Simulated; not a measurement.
# Single-point calculation of FeCo3 (part 2 of 2)

FeCo3 (Pm-3m, 8 atoms in the cell); DFT PBEsol, scalar-relativistic, plane waves, PAW, spin-polarised; cutoff 420 eV, 12×12×6 k-mesh, Gaussian smearing of 0.1 eV, collinear spins. The structure derives from a Materials Project entry. It belongs to a series of runs on one base structure; here: antiferromagnetic, doubled cell, propagation vector (0, 0, 1/2).

Geometry of the input (Å; fractional positions):
```
3.5357  0.0000  0.0000
0.0000  3.5357  0.0000
0.0000  0.0000  7.0714
Fe 0.0000  0.0000  0.0000
Co 0.5000  0.5000  0.0000
Co 0.5000  0.0000  0.2500
Co 0.0000  0.5000  0.2500
Fe 0.0000  0.0000  0.5000
Co 0.5000  0.5000  0.5000
Co 0.5000  0.0000  0.7500
Co 0.0000  0.5000  0.7500
```

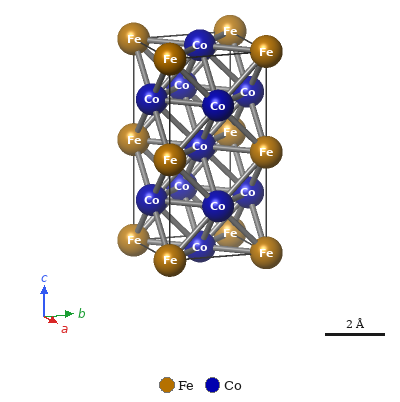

Fig. 1: The structure (ball-and-stick view of the cell of the calculation, seen slightly off an axis). An atom can appear more than once, as a periodic image.

Output, continued:
```
--- Forces (eV/Å), atoms counted from 1 ---
  atom   1  Fe     0.00000000     0.00000000     0.32491288
  atom   2  Co     0.00000000     0.00000000     0.02070938
  atom   3  Co     0.00000000     0.00000000    -0.17280949
  atom   4  Co    -0.00000000     0.00000000    -0.17280949
  atom   5  Fe     0.00000000     0.00000000     0.32491288
  atom   6  Co     0.00000000     0.00000000     0.02070938
  atom   7  Co     0.00000000     0.00000000    -0.17280949
  atom   8  Co    -0.00000000     0.00000000    -0.17280949
  max |Σ_I F_I| component: 6.56e-6 eV/Å
--- Stress (GPa, compression-positive) ---
      -16.646712       0.000000      -0.000000
        0.000000     -16.646712       0.000000
       -0.000000       0.000000     -13.837427
  P = ⅓ Tr σ = -15.7103 GPa (-157.103 kbar)
--- Band table (eV; the first three rows and the last of 224) ---
  k-point 0 ↑: bands = ["-76.9273", "-76.8482", "-76.8155", "-75.7371", "-75.7001", "-75.6355", "-69.9027", "-67.1596", "-40.3642", "-40.3642", "-40.3429", "-40.2917", "-40.2917", "-40.2233", "-40.2169", "-40.1624", "-40.1624", "-39.2237", "-39.2237", "-39.2050", "-39.1482", "-39.0805", "-39.0805", "-39.0541", "-39.0412", "-39.0412", "-36.0726", "-36.0633", "-36.0633", "-33.3903", "-33.3903", "-33.3802", "9.4521", "12.2940", "12.3475", "13.4643", "13.6201", "13.8263", "14.2230", "14.2648", "14.2648", "14.9099", "14.9122", "15.2569", "15.6335", "15.6335", "15.6609", "15.9036", "15.9036", "16.3036", "16.3036", "16.6993", "16.8225", "17.1068", "17.2450", "17.3430", "17.3430", "17.4490", "17.5322", "17.7499", "17.8539", "17.8539", "18.2233", "18.2566", "18.4091", "18.7388", "18.9091", "18.9948", "18.9948", "19.3876", "19.3998", "19.4483", "19.4483", "19.5680", "20.0079", "20.8698", "20.8700", "20.8700", "26.5678", "26.5678", "26.6035", "26.6035", "28.2262", "28.3569", "28.4954", "28.8460", "29.0263", "29.8418", "30.3893", "32.8857", "32.8877", "32.8877", "33.3174", "33.3174", "33.3224", "37.5895"]
  k-point 1 ↑: bands = ["-76.9273", "-76.8482", "-76.8155", "-75.7372", "-75.7002", "-75.6355", "-69.9027", "-67.1596", "-40.3641", "-40.3641", "-40.3429", "-40.2917", "-40.2917", "-40.2233", "-40.2169", "-40.1625", "-40.1625", "-39.2237", "-39.2237", "-39.2050", "-39.1482", "-39.0805", "-39.0805", "-39.0541", "-39.0413", "-39.0413", "-36.0726", "-36.0633", "-36.0633", "-33.3903", "-33.3903", "-33.3802", "9.5439", "11.5679", "12.9738", "13.4946", "13.6753", "13.8588", "14.2392", "14.2840", "14.2840", "14.8335", "14.8435", "15.1620", "15.3935", "15.3935", "15.7625", "16.1892", "16.1892", "16.3482", "16.3482", "16.7775", "16.7994", "17.1977", "17.2445", "17.2646", "17.2646", "17.5117", "17.5996", "17.7482", "17.9491", "17.9491", "18.2061", "18.2565", "18.4091", "18.7267", "18.7267", "18.7345", "18.8894", "19.3516", "19.3516", "19.3805", "19.3876", "19.5653", "20.0079", "20.4748", "21.2840", "21.2840", "25.3785", "25.3785", "27.8344", "27.8344", "28.2232", "28.3837", "28.8236", "28.9569", "29.0145", "30.0526", "30.5544", "32.5944", "32.5944", "32.6256", "33.0564", "33.3077", "33.3077", "36.1796"]
  k-point 2 ↑: bands = ["-76.9273", "-76.8482", "-76.8155", "-75.7372", "-75.7001", "-75.6355", "-69.9027", "-67.1596", "-40.3641", "-40.3641", "-40.3429", "-40.2918", "-40.2918", "-40.2234", "-40.2169", "-40.1625", "-40.1625", "-39.2237", "-39.2237", "-39.2049", "-39.1482", "-39.0805", "-39.0805", "-39.0542", "-39.0413", "-39.0413", "-36.0726", "-36.0633", "-36.0633", "-33.3903", "-33.3903", "-33.3802", "9.8159", "10.8593", "13.3283", "13.5630", "13.8383", "13.9399", "14.2760", "14.3293", "14.3293", "14.6612", "14.7075", "15.0227", "15.1544", "15.1544", "15.9173", "16.3058", "16.3058", "16.7261", "16.7261", "16.7468", "16.9439", "17.1470", "17.1470", "17.2448", "17.5108", "17.6629", "17.7267", "17.7550", "18.0438", "18.0438", "18.1839", "18.2397", "18.2397", "18.2565", "18.4091", "18.7160", "18.8521", "19.2429", "19.2429", "19.2707", "19.3876", "19.5600", "19.6431", "20.0078", "22.1289", "22.1289", "24.2253", "24.2253", "28.2172", "28.3740", "28.7971", "28.8628", "29.1107", "29.1107", "30.3803", "30.5573", "31.0073", "31.6121", "31.6121", "31.9972", "32.4165", "33.6964", "33.6964", "34.1810"]
  k-point 111 ↓: bands = ["-76.9250", "-76.8325", "-76.8325", "-75.7177", "-75.7177", "-75.6369", "-69.9025", "-67.1593", "-40.3964", "-40.3594", "-40.3594", "-40.3163", "-40.2671", "-40.2189", "-40.2189", "-40.1680", "-40.1351", "-39.2594", "-39.2337", "-39.1841", "-39.1841", "-39.0537", "-39.0526", "-39.0491", "-39.0491", "-39.0440", "-36.0710", "-36.0657", "-36.0657", "-33.3938", "-33.3938", "-33.3788", "13.5870", "13.6427", "13.6427", "13.8568", "14.1224", "14.1353", "14.1353", "14.2250", "15.3454", "15.7902", "15.8360", "15.8360", "15.9309", "16.2155", "16.2155", "16.2812", "16.3544", "16.3544", "16.3694", "16.4432", "16.6453", "16.6453", "16.6942", "16.8337", "16.9609", "16.9609", "17.0025", "17.0410", "17.0848", "17.0848", "17.1097", "17.2240", "18.0850", "18.0850", "18.0943", "18.2194", "18.8160", "19.2168", "19.2168", "19.3183", "19.4024", "19.4144", "19.4750", "19.4750", "20.2154", "20.2154", "20.7207", "20.7516", "26.4121", "26.4354", "26.4354", "26.6956", "26.8009", "26.8751", "26.8751", "27.0920", "36.4182", "36.4182", "36.4833", "36.5271", "36.5271", "36.5876", "36.7355", "36.8870"]
--- Löwdin populations: 8 sites ---
  site symbol       q [e]    m [muB]
     0     Fe     15.7378     2.4697
     1     Co     16.7902     1.1073
     2     Co     16.7967     0.9653
     3     Co     16.7967     0.9653
     4     Fe     15.7378    -2.4697
     5     Co     16.7902    -1.1073
     6     Co     16.7967    -0.9653
     7     Co     16.7967    -0.9653
  spilling = 0.013111 (of n_electrons = 134.000000)
```

File populations.tsv:
```
# site	symbol	l	j	q_up	q_dn
# orbitals = lowdin
# n_electrons = 134.000000
# spilling = 0.013111
0	Fe	0_3S	-	0.993361	0.993633
0	Fe	0_4S	-	0.488796	0.460648
0	Fe	1_3P	-	2.998506	2.998410
0	Fe	2_3D	-	4.623080	2.181393
1	Co	0_3S	-	0.993822	0.993775
1	Co	0_4S	-	0.475686	0.468745
1	Co	1_3P	-	2.998738	2.998543
1	Co	2_3D	-	4.480486	3.380417
2	Co	0_3S	-	0.993767	0.993839
2	Co	0_4S	-	0.477610	0.468472
2	Co	1_3P	-	2.998696	2.998633
2	Co	2_3D	-	4.410964	3.454766
3	Co	0_3S	-	0.993767	0.993839
3	Co	0_4S	-	0.477610	0.468472
3	Co	1_3P	-	2.998696	2.998633
3	Co	2_3D	-	4.410964	3.454766
4	Fe	0_3S	-	0.993633	0.993361
4	Fe	0_4S	-	0.460648	0.488796
4	Fe	1_3P	-	2.998410	2.998506
4	Fe	2_3D	-	2.181393	4.623080
5	Co	0_3S	-	0.993775	0.993822
5	Co	0_4S	-	0.468745	0.475686
5	Co	1_3P	-	2.998543	2.998738
5	Co	2_3D	-	3.380417	4.480486
6	Co	0_3S	-	0.993839	0.993767
6	Co	0_4S	-	0.468472	0.477610
6	Co	1_3P	-	2.998633	2.998696
6	Co	2_3D	-	3.454766	4.410964
7	Co	0_3S	-	0.993839	0.993767
7	Co	0_4S	-	0.468472	0.477610
7	Co	1_3P	-	2.998633	2.998696
7	Co	2_3D	-	3.454766	4.410964
```

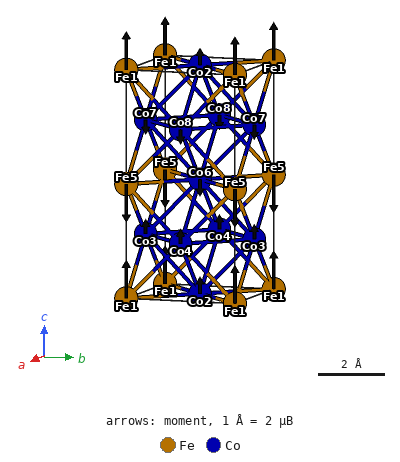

Fig. 2: Magnetic moments of the sites as black arrows (ball-and-stick view of the cell of the calculation, seen slightly off an axis; atoms are numbered from 1 in the order of the input); small moments hardly show. The run is collinear, so the axis drawn is arbitrary. Site moments: Fe1 (2.40 μB); Fe5 (−2.40 μB); Co2 (1.08 μB); Co6 (−1.08 μB); Co3 (0.95 μB); Co7, Co8 (−0.95 μB); Co4 (0.95 μB). They are counted near the atoms and needn't add up to the moment of the cell.

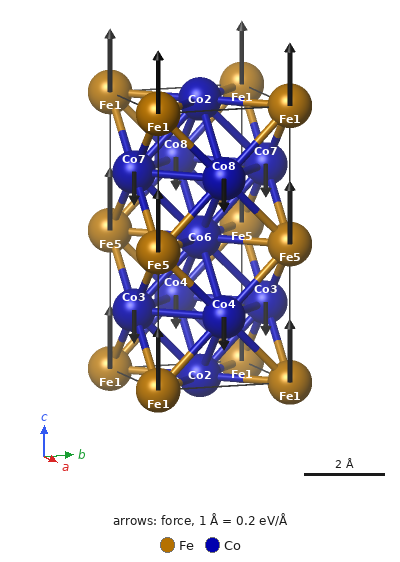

Fig. 3: Forces on the atoms as black arrows (ball-and-stick view of the cell of the calculation, seen slightly off an axis; atoms are numbered from 1 in the order of the input); the smallest are left out. The largest act on Fe1, Fe5 (0.32 eV/Å); Co3, Co4, Co7, Co8 (0.17 eV/Å). The geometry is not a stationary point of this energy.

Key numbers:

```tsv
quantity	value
outcome	converged
space group (tolerance 0.01 Å)	Pm-3m (221)
electrons treated	134
free energy	−39454.6124 eV
Fermi energy	18.375 eV
gap on the k-point mesh	none (metallic)
net moment of the cell	0.00 μB
integrated absolute moment	11.18 μB
pressure	−15.71 GPa
largest force (length of the vector)	0.325 eV/Å
wall time	3.9 min
peak memory	1.2 GiB
```

Remarks:

The cell is under a tension of 15.7 GPa at this level, so it is not at its volume of zero pressure.
